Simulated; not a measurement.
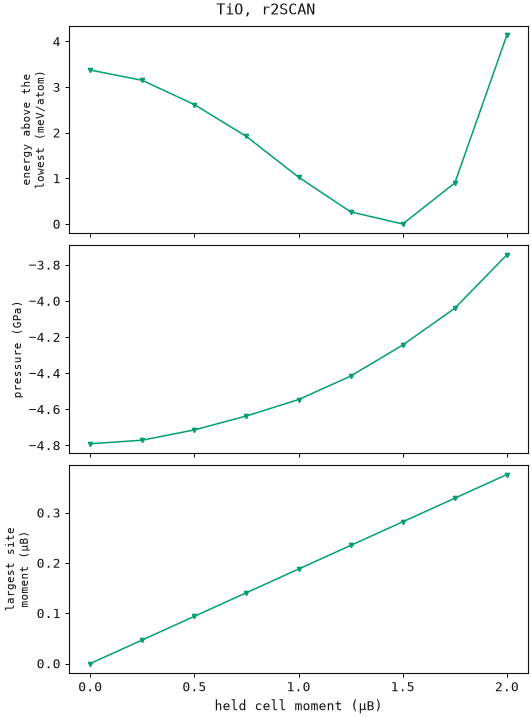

Plotted: energy above the lowest, pressure and largest site moment against held cell moment for TiO, space group Pm-3m (No. 221).

The given structure:
```yaml
crystal:
  lattice:
    - [4.08667, 0.00000, 0.00000]
    - [0.00000, 4.08667, 0.00000]
    - [0.00000, 0.00000, 4.08667]
  atoms:
    - { symbol: Ti, position: [0.50000, 0.50000, 0.00000] }
    - { symbol: Ti, position: [0.00000, 0.50000, 0.50000] }
    - { symbol: Ti, position: [0.50000, 0.00000, 0.50000] }
    - { symbol: O, position: [0.00000, 0.50000, 0.00000] }
    - { symbol: O, position: [0.50000, 0.00000, 0.00000] }
    - { symbol: O, position: [0.00000, 0.00000, 0.50000] }
```

Method: fixed-spin-moment curve at fixed atoms: the total collinear moment of the cell is held, energies count from the lowest point of the curve, pressure is positive in compression; plane-wave DFT of a periodic cell. Level: r2SCAN, collinear spin.

- cell charge: 0 e
- exact exchange fraction: 0
- potentials: PAW default
- wave cutoff: 500 eV
- k mesh: 10x10x10
- occupation rule: Gaussian
- occupation width: 0.1 eV

The numbers behind the figure:

| held cell moment (μB) | energy above the lowest (meV/atom) | pressure (GPa) | largest site moment (μB) |
| --- | --- | --- | --- |
| 0.00 | 3.374 | −4.791 | 0.000 |
| 0.25 | 3.148 | −4.771 | 0.047 |
| 0.50 | 2.617 | −4.714 | 0.094 |
| 0.75 | 1.918 | −4.637 | 0.141 |
| 1.00 | 1.026 | −4.546 | 0.188 |
| 1.25 | 0.266 | −4.416 | 0.235 |
| 1.50 | 0.000 | −4.244 | 0.282 |
| 1.75 | 0.900 | −4.040 | 0.329 |
| 2.00 | 4.142 | −3.744 | 0.376 |

Note: one run started without moments; not tested for a lower state.

Run times: 9 timed runs behind this (r2SCAN single point; inputs of 6 atoms) took 29 to 91 s of wall time each (median 75 s), on one thread of Intel Xeon at 2.5 GHz (Skylake/Cascade Lake). Launch command: `dft run input.yaml --threads 1 --pin off --max-ram 2560MiB --backend cpu --events-out ev --progress --plain --runs-dir out`. The hosts were shared, so the times are rough. The program was a development build.
